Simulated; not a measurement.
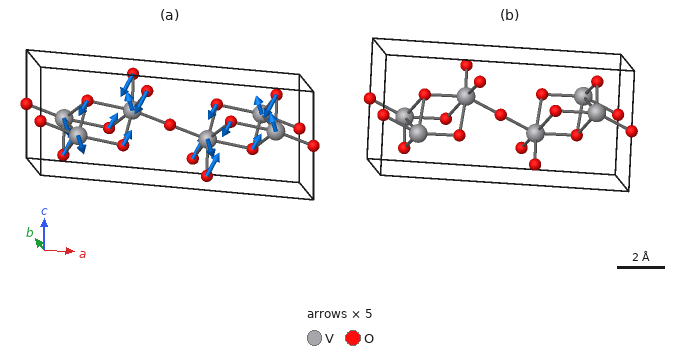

The structure of a crystal of V₂O₅ (built on the database_12 type) (coarse preliminary run) before (left) and after (right) a relaxation, at one scale. The blue arrows give the displacements (the part carried along by the change of the cell is left out), 5 times their true length.

Style: ball-and-stick. Shown: the conventional cell (2 times the calculation's cell), slightly off an axis. Lengths and directions refer to the drawn axes.

Case: structure reported for this formula (C2/m, No. 12).

All numbers below come from an electronic-structure code, DFT r2SCAN, scalar-relativistic, plane waves, PAW.

The input:
```yaml
crystal:
  lattice:
    - [6.085, -1.495, 0.0]
    - [6.085, 1.495, 0.0]
    - [-0.69307, 0.0, 4.78002]
  atoms:
    - { symbol: V, position: [0.1378, 0.1378, 0.3967] }
    - { symbol: V, position: [0.8622, 0.8622, 0.6033] }
    - { symbol: O, position: [0.0, 0.0, 0.5] }
    - { symbol: O, position: [0.6094, 0.6094, 0.133] }
    - { symbol: O, position: [0.3906, 0.3906, 0.867] }
    - { symbol: O, position: [0.3026, 0.3026, 0.346] }
    - { symbol: O, position: [0.6974, 0.6974, 0.654] }
basis:
  ecutwfc: 500
kpoints:
  mp_grid: { grid: [6, 6, 4] }
hamiltonian:
  xc: r2scan
scf:
  occupations: { method: gaussian, width: 0.1 }
  lower_state_search: "off"
output:
  forces: true
  stress: true
  eigenvalues: true
relax:
  adjacent_minimum: "off"
  f_tol: 0.04
  max_steps: 70
  cell: { stress_tol: 0.4 }
```

Launched with:
```bash
dft run input.yaml --threads 1 --pin off --max-ram 3072MiB --backend cpu --events-out ev --progress --plain --runs-dir out
```

Question: What changed between the two?

Answer: The largest moves relative to the cell, 0.23 Å, are those of O4 and O5. O4 goes roughly along [1 0 3]. Largest moves by element: O 0.23 Å, V 0.18 Å. The volume changes by −2.4 %, with a 12.170 → 11.032 Å (−9.4 %), b 2.990 → 2.871 Å (−4.0 %), c 4.830 → 5.372 Å (+11.2 %), β 98.3° → 94.2°. Some distances before and after: V1–O6 2.055 → 1.828 Å, V1–O4 1.962 → 1.781 Å, V1–V1 2.990 → 2.871 Å, V1–V2 3.148 → 3.032 Å. Among the angles between lasting bonds that change: V2–O5–V2 99.3° → 107.4°, V1–O7–V1 96.0° → 88.9°. The space group stays C2/m (No. 12). After 11 accepted moves (12 points after the start) the energy has fallen by 242 meV per atom. The largest force component goes from 3.3 to 0.014 eV/Å. Pressure: −24.70 GPa at the start and 0.19 GPa at the end. The SCF was repeated once at an unchanged geometry on a basis and grid sized afresh for the cell, which shifted the energy by 0.3 meV per atom at most. The run took 4.7 min on 1 thread of Arm Neoverse V2 (shared host), peak memory 0.62 GiB.

Limits of the set-up: without a dispersion correction the spacing of layers or molecules that only dispersion holds together is unreliable.
